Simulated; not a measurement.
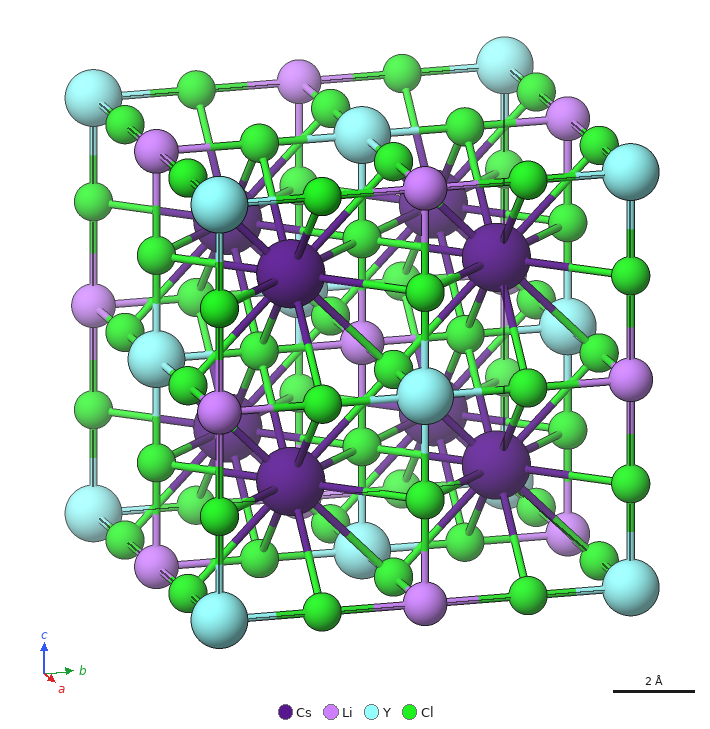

The crystal in a ball-and-stick representation, seen slightly off an axis. Thin lines show the conventional unit cell, with boundary atoms drawn in all their periodic places.

Cell parameters: a = 10.63 Å, b = 10.63 Å, c = 10.63 Å, α = 90.00°, β = 90.00°, γ = 90.00°.

The composition is Cs2LiYCl6.

To which lattice type does it belong?

Answer. Face-centred cubic.

Give the space group.

Answer. Fm-3m (No. 225), with Cs on 8c, Li on 4b, Y on 4a and Cl on 24e.

What does the coordination shell of Cs look like?

Answer. Twelve Cl in a cuboctahedral arrangement at about 3.8 Å.

Describe the connectivity.

Answer. With all bonds counted the structure is a three-dimensional framework. Leaving out the bonds to Cs and Li, what remains is separate YCl6 groups.

Starting structure: a structure listed in the Materials Project. Earlier steps of the study may have refined or changed the cell and positions. It was the input of a calculation with the program.

Timing: a run of the PBE single point behind this (10 atoms in its input) needed 1.4 s of wall time on 8 threads of Arm Neoverse V1, with a peak memory of 0.96 GiB. The host was shared with other jobs. The program was a development build.
